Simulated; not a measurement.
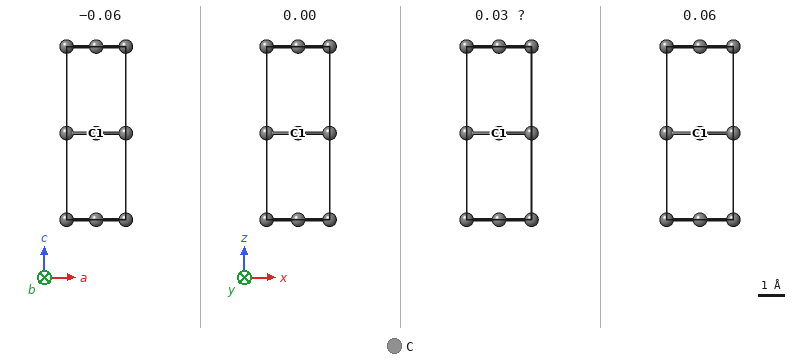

Energy scan for a crystal of C (Fmmm), in which the cell is strained along x alone, with the atoms kept at their fractional coordinates. x, y and z are the Cartesian axes of the input. A ball-and-stick model of the conventional cell (4 times the calculation's cell), repeated 1 × 1 × 1 with one cell outlined, seen along the b axis. Lengths and directions refer to the drawn axes.

Level of theory: DFT LDA, scalar-relativistic, plane waves, PAW. Settings: plane-wave cutoff 420 eV; k-point mesh 16 × 16 × 16; occupations gaussian; smearing width 0.03 eV; no spin polarisation. Energies (free energies at the smearing named) are counted from the relaxed crystal.

```tsv
strain	E − E(ref) (meV/atom)
−0.0600	123.8
−0.0450	67.6
−0.0300	29.2
−0.0150	7.1
0.0000	0.0
0.0150	6.5
0.0300	?
0.0450	55.5
0.0525	74.5
0.0600	95.8
```

### Fill in the missing row.

A straight line between the two neighbours gives 31.0 meV/atom. A cubic through the four nearest rows (0.0000, 0.0150, 0.0450, 0.0525) gives, with Lagrange weights, (−0.1429)(0.0) + (0.6000)(6.5) + (1.0000)(55.5) + (−0.4571)(74.5) = 25.3 meV/atom. The calculation gives 25.4 meV/atom, so the cubic is 0.1 meV/atom too low and the straight line 5.6 meV/atom too high, as the curve bends upwards here.

The whole profile:

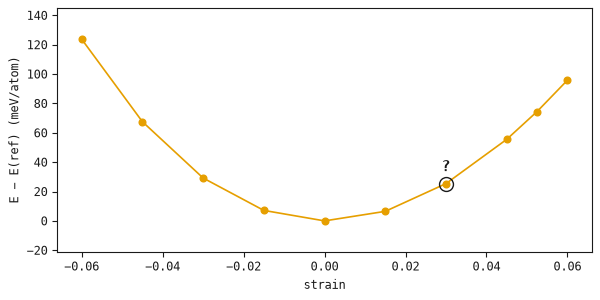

Run times: 10 of the runs behind this (LDA single point; inputs of 2 atoms) took 4.7 to 7.5 s of wall time each (median 5.3 s), on one thread of Arm Neoverse V2. Launch command: `dft run input.yaml --threads 1 --pin off --max-ram 2560MiB --backend cpu --events-out ev --progress --plain --runs-dir out`. The hosts were shared, and the program was a development build.
